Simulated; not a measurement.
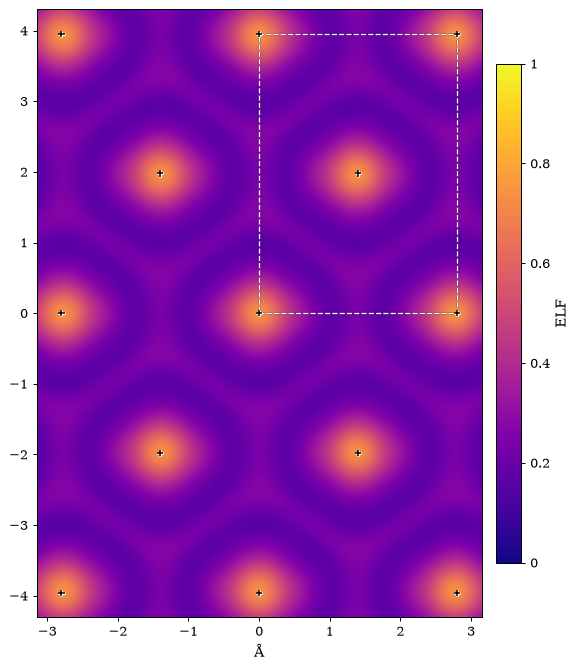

The electron localisation function on a plane through atoms (crosses mark nuclei in the plane).

These are results of Kohn-Sham DFT of a periodic cell, HSE03, built-in PAW, not measurements.

Candidates:
A. Ni, a = 2.80 Å, b = 2.80 Å, c = 2.80 Å, α = 90.00°, β = 90.00°, γ = 90.00°. Space group Im-3m; a cell that goes back to a database of computed crystals (as listed there, or changed since), not necessarily the ambient phase; spin-polarised.
B. In, a = 3.25 Å, b = 3.25 Å, c = 4.95 Å, α = 90.00°, β = 90.00°, γ = 90.00°. Space group I4/mmm.

### Which candidate gave the map?

Candidate A: Ni on the (110) plane of the conventional cell, which holds Ni. Ni–Ni (2.42 Å): the ELF is about 0.25 at the midpoint (no localised pair shows between them).

Wall times: HSE03 band structure, 43 s; HSE03 cell relaxation, 98 s. They ran on one NVIDIA H100 GPU, with 2 threads of AMD EPYC 7R13 (Zen 3). This isn't a like-for-like benchmark. The hosts were shared, and the program was a development build.
